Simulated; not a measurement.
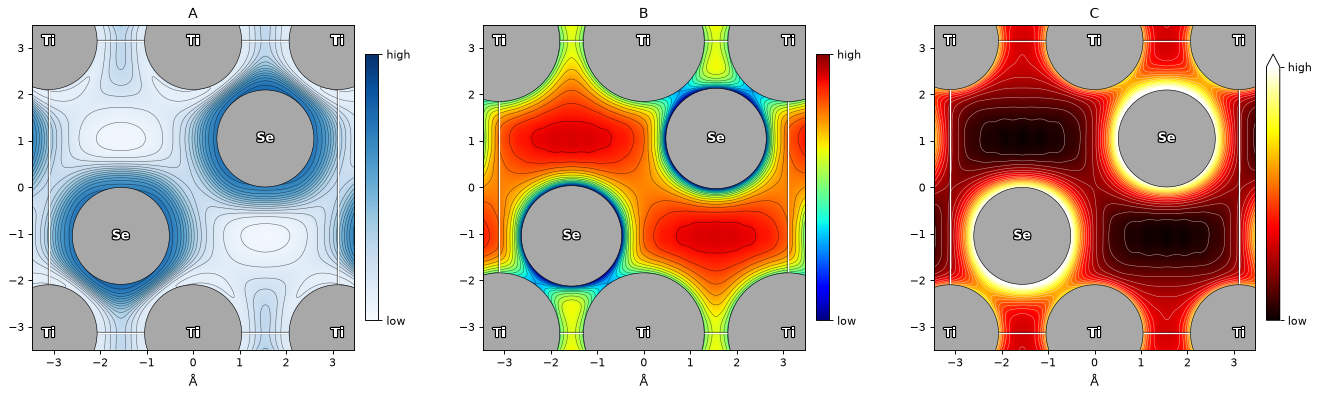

TiSe: 3 fields on the (110) plane of the conventional cell, with unlabelled colour scales. Grey discs cover the atomic cores.

Space group P6₃/mmc; changed on purpose from its base cell (equal xx and yy strain of +2 %, PAW files); computed pressure about −5 GPa in this cell; computed without spin polarisation.

Method: DFT, PBEsol, PAW with the program's default frozen-core files, scalar-relativistic.

### Match the panels to the quantities (electron localisation function, electrostatic potential energy of an electron and valence pseudo-density).

Panel A: electron localisation function. Panel B: electrostatic potential energy of an electron (low next to the atoms, rising into the space between them). Panel C: valence pseudo-density. From the grid: Ti–Se (2.61 Å): ρ at the midpoint is about 0.34 e/Å³; the ELF is about 0.40 at the midpoint.

Time and hardware: the run behind this (4 atoms in its input) took 5.2 s on one thread of AMD EPYC 9R45 (Zen 5), with a peak memory of 0.55 GiB. The host was shared, and the program was a development build.
